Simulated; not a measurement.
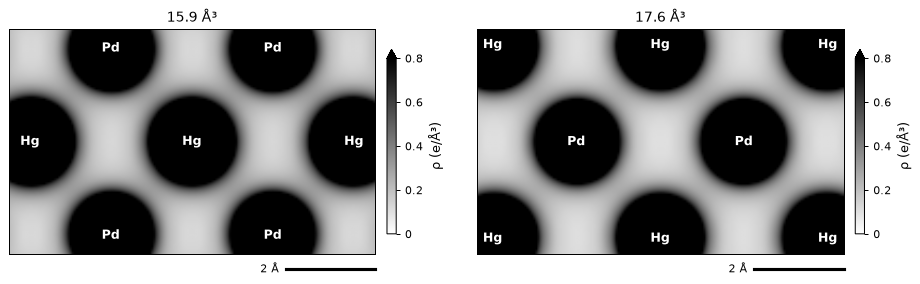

HgPd. The valence charge density (pseudo) of cells scaled evenly to different volumes (given per atom above each panel), on the (110) plane of each (indices in the axes of the cell below), at one length scale and on one colour scale.

Theory: Kohn-Sham DFT of a periodic cell, PBE, built-in PAW.

Core electrons are frozen (PAW), and the valence fields are smoothed inside the atomic spheres.

The largest cell:

```xyz
2
Lattice="3.0658 0.0000 0.0000 0.0000 3.0658 0.0000 0.0000 0.0000 3.7507" Properties=species:S:1:pos:R:3 pbc="T T T"
Hg    0.0000    0.0000    0.0000
Pd    1.5329    1.5329    1.8754
```

| volume (Å³/atom) | Hg–Pd contact in the plane (Å) | ρ at its midpoint (e/Å³) | pressure (GPa) | 
| --- | --- | --- | --- |
| 15.93 | 2.771 | 0.313 | 20.2 | 
| 16.61 | 2.810 | ? | ? | 
| 17.63 | 2.866 | 0.262 | 2.6 | 

Estimate the missing row, and compare with the calculation.

Over the known rows ln ρ falls by 1.87 per Å of Hg–Pd distance (the line through the two), which gives 0.291 e/Å³ at 2.810 Å; the calculation gives 0.291 e/Å³. For the pressure, a straight line in volume between the neighbouring rows gives 13.2 GPa; the calculation gives 11.8, lower because pressure rises ever faster on compression.

Run times: 3 timed runs behind this (PBE single point; inputs of 2 atoms) took 1.8 to 2 s of wall time each, on 2 threads of Arm Neoverse V1. Launch command: `dft run input.yaml --threads 2 --pin off --max-ram 5120MiB --backend cpu --events-out ev --progress --plain --runs-dir out`. The hosts were shared with other jobs. The program was a development build.
